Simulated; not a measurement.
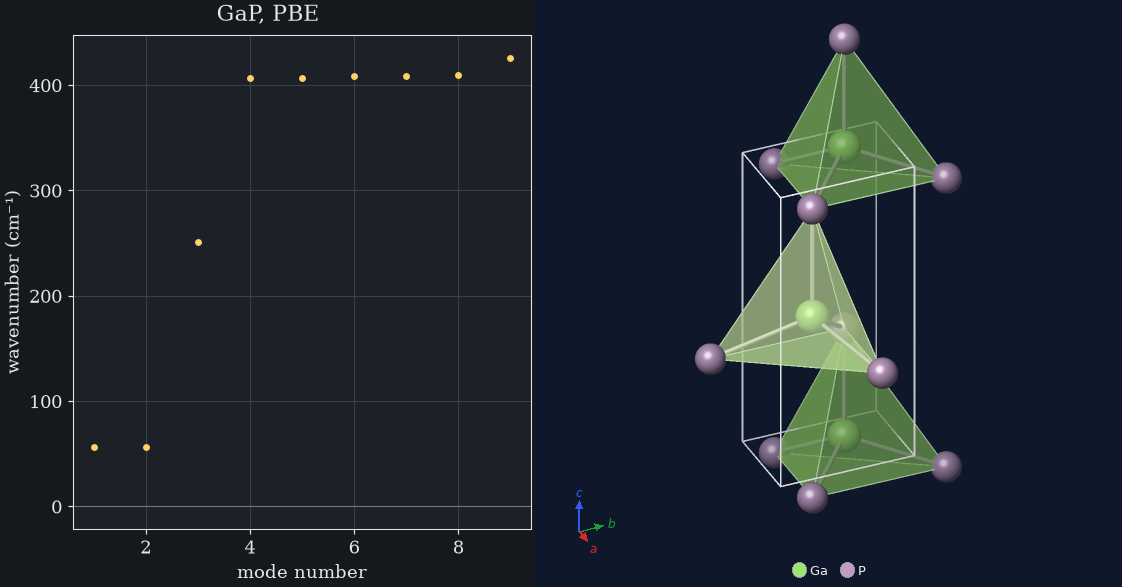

Plotted: zone-centre optical phonon frequencies (the three acoustic modes are left out) for GaP, space group P6_3mc (No. 186). The conventional cell is drawn beside the plot.

Cell as given: a = 3.696 Å, b = 3.696 Å, c = 6.114 Å, α = 90.00°, β = 90.00°, γ = 120.00°; 4 atoms.

Computed with an electronic-structure code: harmonic phonon frequencies at the zone centre with atoms at rest in the given cell, without the long-range term of polar modes, the three translations left out, imaginary frequencies are negative; plane waves with PAW datasets, Γ-centred k mesh. Level: PBE, no spin polarisation.

```tsv
setting	value
wave cutoff	420 eV
k mesh	12×12×6
occupations	fixed
pressure	15 GPa
phonon method	linear response
```

This calculation gives: highest mode 426.1 cm⁻¹ and lowest optical mode 56.4 cm⁻¹.

Now the cell is expanded by 11.2 % in volume, to 20.12 Å³/atom, with shape and atoms relaxed (pressure 3 GPa against 15). The second calculation uses k mesh 12×12×4. Predict the effect.

The highest mode falls from 426.1 to 371.4 cm⁻¹ (−13 %) and the lowest optical mode rises from 56.4 to 73.9 cm⁻¹ (+31 %). The shift of the highest mode amounts to a Grüneisen parameter of 1.29.

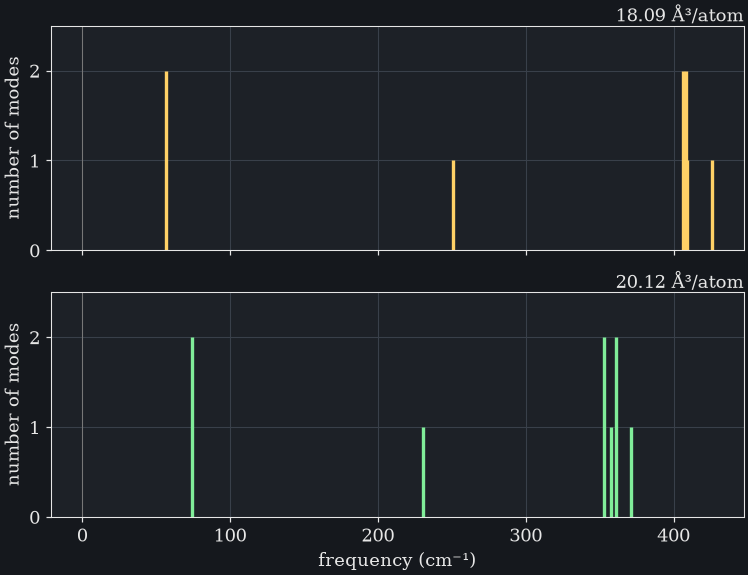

The two results together.

For both, limits of the calculation: response not fully shown to be converged on the k mesh.

Timing: of two timed runs behind this (PBE phonon), the shorter took 5.4 min of wall time and the longer 5.5 min, on one thread of Intel Xeon Platinum 8488C (Sapphire Rapids). Launch command: `dft run input.yaml --threads 1 --pin off --max-ram 3072MiB --backend cpu --events-out ev --progress --plain --runs-dir out`. The hosts were shared with other jobs. The program was a development build.
